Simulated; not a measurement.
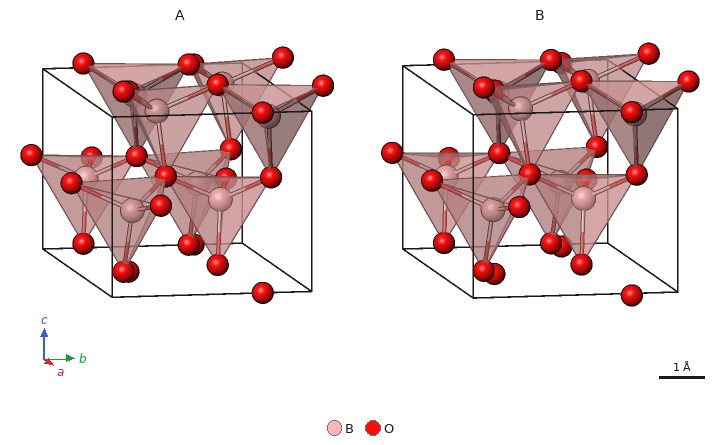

Two geometries of crystalline B$_{2}$O$_{3}$ (set up in Cmc2_1): one is the relaxed structure, the other was perturbed away from it. A polyhedral model of the conventional cell (2 times the calculation's cell), seen slightly off an axis. Lengths and directions refer to the drawn axes.

Method: DFT PBEsol, scalar-relativistic, plane waves, PAW. Settings: plane-wave cutoff 420 eV; k-point mesh 6 × 6 × 6; occupations gaussian; smearing width 0.02 eV; no spin polarisation.

**Which is the distorted one, and what does the distortion cost?**

Structure B is the perturbed one. The volume is changed by +6.0 %. The cell's shape and the atoms are relaxed at that volume. It costs 12.8 meV per atom. The pressure goes from 0.0 to −9.0 GPa. The gap on the k-mesh goes from 8.44 to 7.87 eV. Cell: a 7.826 → 7.949 Å (+1.6 %), b 4.624 → 4.745 Å (+2.6 %), c 4.134 → 4.205 Å (+1.7 %). Volume +6.0 %. The largest moves relative to the cell, 0.10 Å, are those of O atoms. By element the largest moves are O 0.10 Å, B 0.03 Å. Near-neighbour distances before and after: B–O 1.514 → 1.533 to 1.539 Å, B–O 1.497 → 1.512 Å, B–O 1.381 → 1.387 Å. The space group stays Cmc2_1 (No. 36).

Wall-clock times with 10 atoms in the input: PBEsol cell relaxation, 54 s; PBEsol fixed-volume relaxation, 63 s. They ran on 2 threads of Intel Xeon Platinum 8259CL (Skylake/Cascade Lake). Each time covers all that its run computed. The hosts were shared, and the program was a development build.
